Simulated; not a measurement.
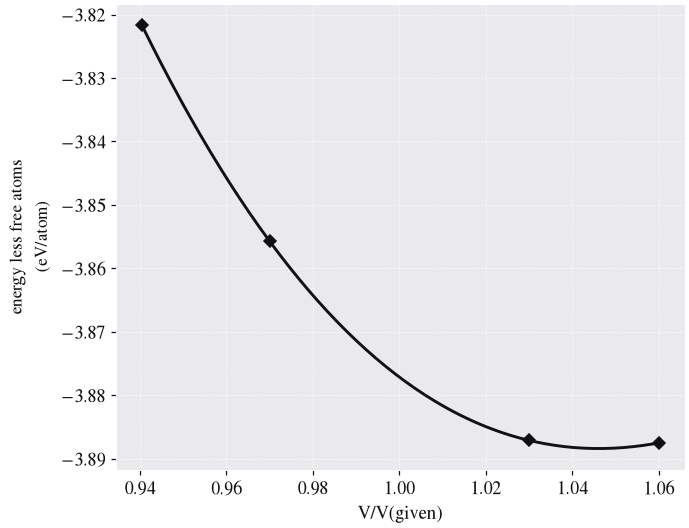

The figure shows the energy less free atoms against V/V(given).

Computed with an electronic-structure code: periodic Kohn-Sham DFT of a crystal at fixed atoms, scaled to the stated factor times the given cell; pressure positive in compression, energy less spherical unpolarised free atoms. Level: PBE.

Q: For which of these solids was it computed?
A. Rb, Im-3m (No. 229), 88.4 Å³/atom
B. CdO, Fm-3m (No. 225), 12.9 Å³/atom
C. Zr, Fm-3m (No. 225), 22.9 Å³/atom

A: B, CdO: energy less free atoms from −3.8875 eV/atom to −3.8217 eV/atom. The others give: Rb, energy less free atoms from −0.9148 eV/atom to −0.9104 eV/atom; Zr, energy less free atoms from −7.2664 eV/atom to −7.2485 eV/atom, V0 23.2 Å³/atom, B0 89.9 GPa.

Cost: 14 timed runs behind this took 3.7 to 18 s of wall time each (median 7.5 s), on one thread (processor not recorded). The program was a development build.
